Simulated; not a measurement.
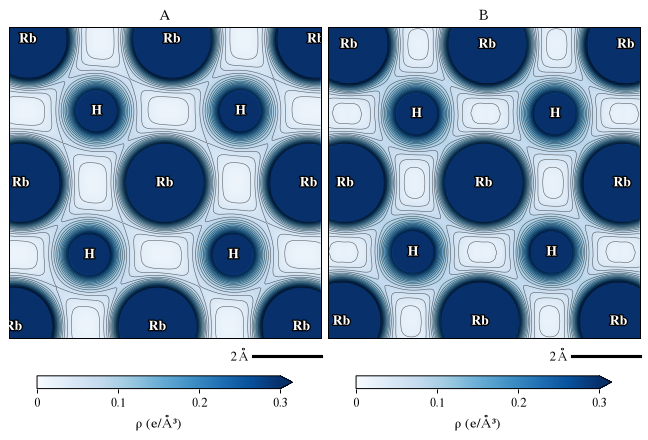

RbH. The valence pseudo-density of two cells that differ in size and shape, on the (101) plane of each (indices in the axes of the calculation cell), at one length scale and on one colour scale; one has 24.2 and the other 26.8 Å³ an atom.

These are results of an electronic-structure code, DFT LDA, scalar-relativistic, plane waves, PAW, not measurements.

In a PAW calculation such maps are meaningful between the atoms, not at the nuclei.

The larger cell:

```
Rb H
1.0
     0.00000    2.94304    3.09396
     2.94304    0.00000    3.09396
     2.94304    2.94304    0.00000
Rb H
1 1
Cartesian
  0.0000 0.0000 0.0000
  2.9430 2.9430 3.0940
```

The smaller cell: a = 4.109 Å, b = 4.109 Å, c = 4.055 Å, α = 60.43°, β = 60.43°, γ = 59.14°.

**Which panel shows the smaller cell, and what does the compression change?**

Panel B is the smaller cell, by 10 % in volume. From the larger cell to the smaller, the shortest Rb–H contact goes from 2.94 to 2.87 Å, and the density at its midpoint from 0.1 to 0.11 e/Å³; the pressure goes from −1.2 to 0.0 GPa; the Kohn–Sham gap goes from 2.5 eV to 2.4 eV.

Timing: of two timed runs behind this (LDA single point; inputs of 2 atoms), the shorter took 1.8 s of wall time and the longer 2.1 s, on one thread (processor not recorded). Launch command: `dft run input.yaml --threads 1 --pin off --max-ram 1228MiB --backend cpu --events-out ev --progress --plain --runs-dir out`. The program was a development build.
